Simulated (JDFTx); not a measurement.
# TiB$_{2}$: band-structure run

The run: band-structure run of TiB$_{2}$ (P6/mmm, 3 atoms in the cell). Method and program: Kohn-Sham DFT of a periodic cell, RPBE, PseudoDojo-SR-PBE-0.5-standard, no spin polarisation (JDFTx 1.7.0 (patched build)).

The structure derives from an entry of the Crystallography Open Database.

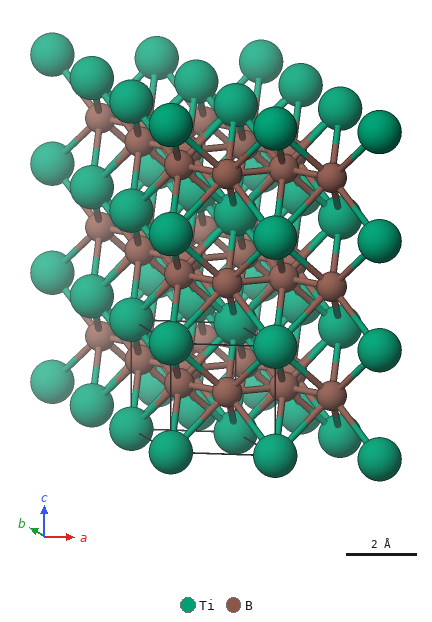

*The structure as given in the input (ball-and-stick view of the cell of the calculation, repeated 2 × 3 × 3, seen slightly off an axis).*

Near neighbours in the crystal (not all of them lie inside the picture): Ti has 12 B at 2.38 Å; B has 3 B at 1.75 Å and 6 Ti at 2.38 Å.

## Input file
```
lattice \
    5.7243583767    -2.8621791884     0.0000000000 \
    0.0000000000     4.9574397745     0.0000000000 \
    0.0000000000     0.0000000000     6.1007918207
coords-type Cartesian
ion Ti     0.0000000000     0.0000000000     0.0000000000 1
ion B      2.8621791886     1.6524799247     3.0503959104 1
ion B     -0.0000000003     3.3049598498     3.0503959104 1

ion-species pseudo/Ti.upf
ion-species pseudo/B.upf
elec-cutoff 42 336
elec-ex-corr gga-x-rpbe gga-c-pbe
elec-smearing Fermi 0.0018374661
elec-n-bands 15
electronic-minimize nIterations 30 energyDiffThreshold 1e-06
davidson-band-ratio 1.3
forces-output-coords Cartesian
include path.kpoints
symmetries none
fix-electron-density run.$VAR

dump-name bands.$VAR
dump End Ecomponents EigStats BandEigs Kpoints Forces
```

## File path.kpoints
```
kpoint +0.0000000000 +0.0000000000 +0.0000000000 0.020000000000
kpoint +0.1000000000 +0.0000000000 +0.0000000000 0.020000000000
kpoint +0.2000000000 +0.0000000000 +0.0000000000 0.020000000000
kpoint +0.3000000000 +0.0000000000 +0.0000000000 0.020000000000
kpoint +0.4000000000 +0.0000000000 +0.0000000000 0.020000000000
kpoint +0.5000000000 +0.0000000000 +0.0000000000 0.020000000000
kpoint +0.4444444444 +0.1111111111 +0.0000000000 0.020000000000
kpoint +0.3888888889 +0.2222222222 +0.0000000000 0.020000000000
kpoint +0.3333333333 +0.3333333333 +0.0000000000 0.020000000000
kpoint +0.2857142857 +0.2857142857 +0.0000000000 0.020000000000
kpoint +0.2380952381 +0.2380952381 +0.0000000000 0.020000000000
kpoint +0.1904761905 +0.1904761905 +0.0000000000 0.020000000000
kpoint +0.1428571429 +0.1428571429 +0.0000000000 0.020000000000
kpoint +0.0952380952 +0.0952380952 +0.0000000000 0.020000000000
kpoint +0.0476190476 +0.0476190476 +0.0000000000 0.020000000000
kpoint +0.0000000000 +0.0000000000 +0.0000000000 0.020000000000
kpoint +0.0000000000 +0.0000000000 +0.1000000000 0.020000000000
kpoint +0.0000000000 +0.0000000000 +0.2000000000 0.020000000000
kpoint +0.0000000000 +0.0000000000 +0.3000000000 0.020000000000
kpoint +0.0000000000 +0.0000000000 +0.4000000000 0.020000000000
kpoint +0.0000000000 +0.0000000000 +0.5000000000 0.020000000000
kpoint +0.0833333333 +0.0000000000 +0.5000000000 0.020000000000
kpoint +0.1666666667 +0.0000000000 +0.5000000000 0.020000000000
kpoint +0.2500000000 +0.0000000000 +0.5000000000 0.020000000000
kpoint +0.3333333333 +0.0000000000 +0.5000000000 0.020000000000
kpoint +0.4166666667 +0.0000000000 +0.5000000000 0.020000000000
kpoint +0.5000000000 +0.0000000000 +0.5000000000 0.020000000000
kpoint +0.4444444444 +0.1111111111 +0.5000000000 0.020000000000
kpoint +0.3888888889 +0.2222222222 +0.5000000000 0.020000000000
kpoint +0.3333333333 +0.3333333333 +0.5000000000 0.020000000000
kpoint +0.2916666667 +0.2916666667 +0.5000000000 0.020000000000
kpoint +0.2500000000 +0.2500000000 +0.5000000000 0.020000000000
kpoint +0.2083333333 +0.2083333333 +0.5000000000 0.020000000000
kpoint +0.1666666667 +0.1666666667 +0.5000000000 0.020000000000
kpoint +0.1250000000 +0.1250000000 +0.5000000000 0.020000000000
kpoint +0.0833333333 +0.0833333333 +0.5000000000 0.020000000000
kpoint +0.0416666667 +0.0416666667 +0.5000000000 0.020000000000
kpoint +0.0000000000 +0.0000000000 +0.5000000000 0.020000000000
kpoint +0.5000000000 +0.0000000000 +0.5000000000 0.020000000000
kpoint +0.5000000000 +0.0000000000 +0.4000000000 0.020000000000
kpoint +0.5000000000 +0.0000000000 +0.3000000000 0.020000000000
kpoint +0.5000000000 +0.0000000000 +0.2000000000 0.020000000000
kpoint +0.5000000000 +0.0000000000 +0.1000000000 0.020000000000
kpoint +0.5000000000 +0.0000000000 +0.0000000000 0.020000000000
kpoint +0.3333333333 +0.3333333333 +0.0000000000 0.020000000000
kpoint +0.3333333333 +0.3333333333 +0.1000000000 0.020000000000
kpoint +0.3333333333 +0.3333333333 +0.2000000000 0.020000000000
kpoint +0.3333333333 +0.3333333333 +0.3000000000 0.020000000000
kpoint +0.3333333333 +0.3333333333 +0.4000000000 0.020000000000
kpoint +0.3333333333 +0.3333333333 +0.5000000000 0.020000000000
```

Run as:
```bash
jdftx -c 1 -i bands.in -o bands.out
```

## What the program printed
```
*************** JDFTx 1.7.0 (patched build) ***************

Input parsed successfully to the following command list (including defaults):
[... the input with its defaults ...]

---------- Initializing the Grid ----------
R =
[      5.72436     -2.86218            0  ]
[            0      4.95744            0  ]
[            0            0      6.10079  ]
unit cell volume = 173.129
G =
[    1.09762   0.633713         -0  ]
[          0    1.26743          0  ]
[          0         -0     1.0299  ]
Minimum fftbox size, Smin = [  48  48  52  ]
Chosen fftbox size, S = [  48  48  54  ]

---------- Initializing tighter grid for wavefunction operations ----------
R =
[      5.72436     -2.86218            0  ]
[            0      4.95744            0  ]
[            0            0      6.10079  ]
unit cell volume = 173.129
G =
[    1.09762   0.633713         -0  ]
[          0    1.26743          0  ]
[          0         -0     1.0299  ]
Minimum fftbox size, Smin = [  36  36  36  ]
Chosen fftbox size, S = [  36  36  36  ]

---------- Exchange Correlation functional ----------
Initialized LibXC exchange functional 'Hammer, Hansen, and Norskov'
Initialized LibXC correlation functional 'Perdew, Burke & Ernzerhof'

---------- Setting up pseudopotentials ----------
Width of ionic core gaussian charges (only for fluid interactions / plotting) set to 0

Reading pseudopotential file 'pseudo/Ti.upf':
  'Ti' pseudopotential, 'PBE' functional
  Generated using ONCVPSP code by D. R. Hamann
  12 valence electrons, 4 orbitals, 6 projectors, 1001 radial grid points, with lMax = 2
    3S    l: 0   occupation:  2.0   eigenvalue: -2.301740
    3P    l: 1   occupation:  6.0   eigenvalue: -1.428110
    3D    l: 2   occupation:  2.0   eigenvalue: -0.156511
    4S    l: 0   occupation:  2.0   eigenvalue: -0.164159
  Core radius for overlap checks: 1.61 bohrs.

Reading pseudopotential file 'pseudo/B.upf':
  'B' pseudopotential, 'PBE' functional
  Generated using ONCVPSP code by D. R. Hamann
  3 valence electrons, 2 orbitals, 4 projectors, 1001 radial grid points, with lMax = 1
    2S    l: 0   occupation:  2.0   eigenvalue: -0.347027
    2P    l: 1   occupation:  1.0   eigenvalue: -0.132548
  Core radius for overlap checks: 1.18 bohrs.

Initialized 2 species with 3 total atoms.

Folded 50 k-points by 1x1x1 to 50 k-points.

---------- Setting up k-points, bands, fillings ----------
No reducable k-points.
Computing the number of bands and number of electrons
Calculating initial fillings.
nElectrons:  18.000000   nBands: 15   nStates: 50

----- Setting up reduced wavefunction bases (one per k-point) -----
average nbasis = 2252.220 , ideal nbasis = 2250.808

---------- Setting up ewald sum ----------
Optimum gaussian width for ewald sums = 1.851456 bohr.
Real space sum over 1089 unit cells with max indices [  5  5  4  ]
Reciprocal space sum over 2197 terms with max indices [  6  6  6  ]

---------- Allocating electronic variables ----------
Reading n from file 'run.n' ... done
Initializing wave functions:  linear combination of atomic orbitals

----------- Band structure minimization -------------
Minimization will be done independently for each quantum number.

---- Minimization of quantum number:     0  [ +0.0000000 +0.0000000 +0.0000000 ]  0.040000000 ----
BandDavidson: Iter:   0  Eband: +0.112596970275106
BandDavidson: Iter:   1  Eband: +0.105693613712723  dEband: -6.903357e-03
BandDavidson: Iter:   2  Eband: +0.105056397706540  dEband: -6.372160e-04
BandDavidson: Iter:   3  Eband: +0.104959774478828  dEband: -9.662323e-05
[... 717 lines of inner loops ...]
BandDavidson: Iter:   9  Eband: +0.101568190922583  dEband: -1.499460e-06
BandDavidson: Iter:  10  Eband: +0.101567580299724  dEband: -6.106229e-07
BandDavidson: Converged (dEband<1.000000e-06)
	FillingsUpdate:  mu: +0.561490291  nElectrons: 18.000000
WARNING: these k-points are no uniform mesh, so that mu and the fillings of partly filled bands are only those of these points: take mu from the calculation that made the density or potential.

Dumping 'bands.eigStats' ...
	eMin: -1.535614 at state 15 ( [ +0.000000 +0.000000 +0.000000 ] spin 0 )
	HOMO: +0.558501 at state 19 ( [ +0.000000 +0.000000 +0.400000 ] spin 0 )
	mu  : +0.561490
	LUMO: +0.563234 at state 10 ( [ +0.238095 +0.238095 +0.000000 ] spin 0 )
	eMax: +0.940895 at state 45 ( [ +0.333333 +0.333333 +0.100000 ] spin 0 )
	HOMO-LUMO gap: +0.004733
	Optical gap  : +0.009580 at state 10 ( [ +0.238095 +0.238095 +0.000000 ] spin 0 )
Done!
```

## Key numbers

| quantity | value |
| --- | --- |
| outcome | converged |
| space group (tolerance 0.01 Å) | P6/mmm (191) |
| electrons treated | 18 |
| Fermi energy of the self-consistent step | 15.180 eV |
| gap on the band path | 0.00 eV |
| hardware | 1 thread of Arm Neoverse V2, 24 GiB of memory available, shared host |
| wall time | 15 s |
| peak memory | 0.1 GiB |
